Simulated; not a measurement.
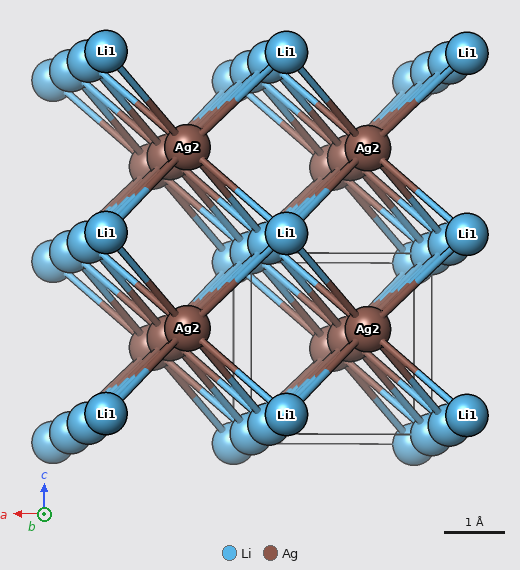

The starting point is a symmetric starting cell of LiAg (made from another compound by putting Ag in place of Pd). A ball-and-stick model of the cell of the calculation, repeated 2 × 3 × 2 with one cell outlined, seen from a free direction.

Level of theory: DFT PBEsol, scalar-relativistic, plane waves, PAW. (plane-wave cutoff 420 eV; k-point mesh 14 × 14 × 14; occupations gaussian; smearing width 0.1 eV; no spin polarisation)

The variant: All lengths are scaled by −2.1 % (volume −6.1 %), the atoms keeping their fractional coordinates. No relaxation follows. The starting cell wasn't computed here and needn't be at equilibrium, so pressure and forces aren't due to the change alone.

Input file:
```yaml
crystal:
  lattice:
    - [2.963556553, 0.0, 0.0]
    - [0.0, 2.963556553, 0.0]
    - [0.0, 0.0, 2.963556553]
  atoms:
    - { symbol: Li, position: [0.0, 0.0, 0.0] }
    - { symbol: Ag, position: [0.5, 0.5, 0.5] }
basis:
  ecutwfc: 420
kpoints:
  mp_grid: { grid: [14, 14, 14] }
hamiltonian:
  xc: pbesol
scf:
  occupations: { method: gaussian, width: 0.1 }
output:
  forces: true
  stress: true
  eigenvalues: true
```

Q: What is the effect?

A: Among the bonded contacts that change: Ag–Li 2.621 → 2.567 Å. The space group stays Pm-3m (No. 221). The pressure is 9.9 GPa (not all of it need come from the change, since the unchanged cell can be under pressure at this level too). All forces vanish by symmetry.

Drawn alike, the variant:

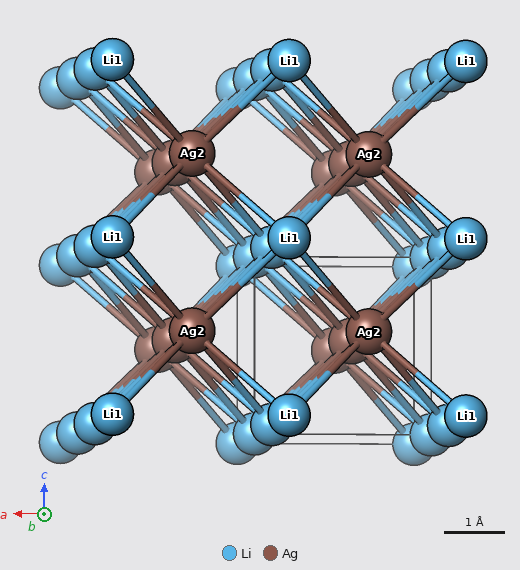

Timing: the PBEsol single point behind this (2 atoms in its input) took 1.5 s of wall time on one thread (processor not recorded). The program was a development build.
